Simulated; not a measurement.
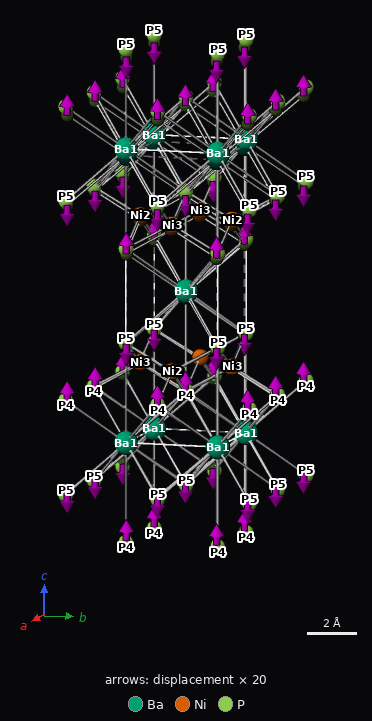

A crystal of BaNi2P2 (set up in I4/mmm), drawn pale, and a changed version of it, drawn solid. The purple arrows show how the atoms are displaced (without the part that the change of the cell carries along), magnified 20 times. A ball-and-stick model of the conventional cell (2 times the calculation's cell), seen slightly off an axis. Lengths and directions refer to the drawn axes.

The calculation used DFT PBEsol, scalar-relativistic, plane waves, PAW. Set-up: plane-wave cutoff 420 eV; k-point mesh 12 × 12 × 12; occupations gaussian; smearing width 0.1 eV; no spin polarisation.

> Describe the change and its computed effect.

The volume is changed by +6.0 %. The cell's shape and the atoms are relaxed at that volume. The energy rises by 15.0 meV per atom. Pressure: 0.0 GPa before, −4.3 GPa after. It is metallic before and after. The drawn cell changes as follows: a = b 3.858 → 3.926 Å (+1.8 %), c 11.859 → 12.138 Å (+2.3 %); the volume changes by +6.0 %. The largest moves relative to the cell, 0.046 Å, are those of P4 and P5. P5 goes along −c. Ba and Ni stay in place. Near-neighbour distances before and after: Ba–P 3.302 → 3.392 Å, Ba–P 4.070 → 4.119 Å, Ni–P 2.223 → 2.243 Å. The space group stays I4/mmm (No. 139).

Limits of the set-up: an element that often carries a moment was run without spin polarisation.

Wall time of the runs with 5 atoms in the input: PBEsol fixed-volume relaxation, 24 s; PBEsol single point, 36 s. They ran on 2 threads of AMD EPYC 9R45 (Zen 5). Launch command: `dft run input.yaml --threads 2 --pin off --max-ram 5120MiB --backend cpu --events-out ev --progress --plain --runs-dir out`. Each time covers all that its run computed. The hosts were shared with other jobs. The program was a development build.
